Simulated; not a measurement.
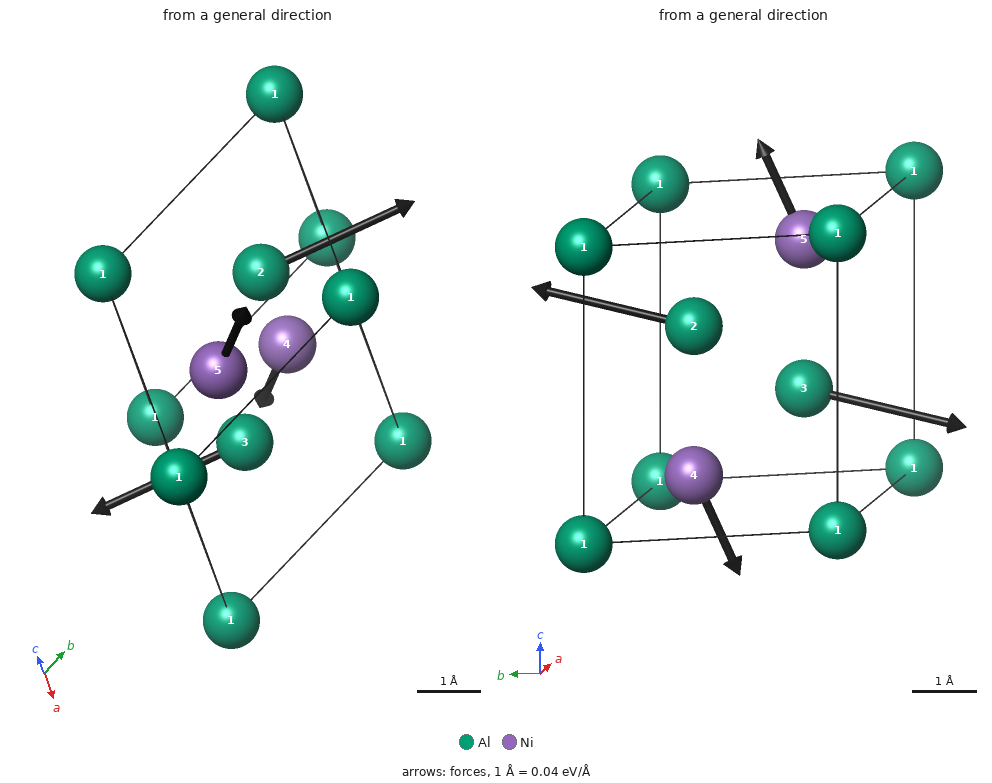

Spheres-only representation of a periodic structure, projected from two general directions. The edges of the simulation cell are marked. The arrows are the computed forces on the atoms.

System: Al₃Ni₂. The calculation: DFT PBEsol, scalar-relativistic, plane waves, PAW, with plane waves up to 420 eV, a 12×12×10 mesh of k-points, Gaussian smearing of 0.15 eV, no spin polarisation (a spin-restricted run, not always the ground state).

> Is this an equilibrium geometry?

No. The atoms still feel forces of up to about 0.092 eV/Å, above a usual threshold of 0.01 to 0.03 eV/Å.

> Name the atom under the greatest force.

Al2 and Al3, about 0.092 eV/Å.

Starting structure: a structure listed in the Materials Project. The cell was then strained or its atoms displaced on purpose. An electronic-structure calculation with the program was run on it.

The PBEsol single point behind this (5 atoms in its input) took 37 s (wall time) on one thread of Arm Neoverse V2, with a peak memory of 0.74 GiB. The host was shared with other jobs. The program was a development build.
